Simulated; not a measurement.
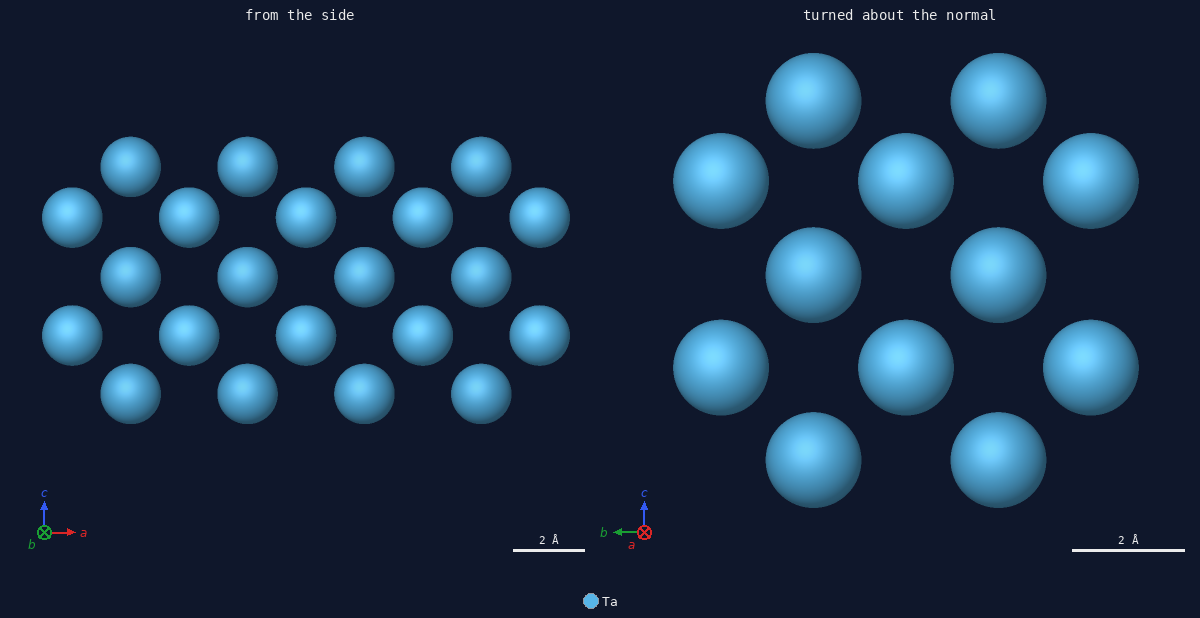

A spheres-only picture of a periodic slab, seen from the side and turned about the normal. The surface normal points up in side views; the vacuum is left out. 2×1 cells are drawn in the plane, with atoms at the edges repeated.

The cell holds 20 Ta. The slab was cut from bulk Ta (Im-3m).

> How far does the slab extend along the normal?

About 6 Å from the lowest to the highest atom.

> State the number of planes and their content from above.

Five planes: Ta / Ta / Ta / Ta / Ta.

> Give the Miller indices of the face.

(1 0 0).

It goes back to a structure based on an entry of the Crystallography Open Database, from which, or from its relaxed cell, a slab was cut. The atoms were relaxed in a fixed cell with the program, DFT PBE, scalar-relativistic, plane waves, PAW, but for eight held in place.

Some atoms or directions were held in place while the rest relaxed, and force components of up to 1.5 eV/Å remain.

A run of the PBE relaxation behind this (20 atoms in its input) needed 3.1 min of wall time on 4 threads of Arm Neoverse V2, with a peak memory of 3.2 GiB. The host was shared, and the program was a development build.
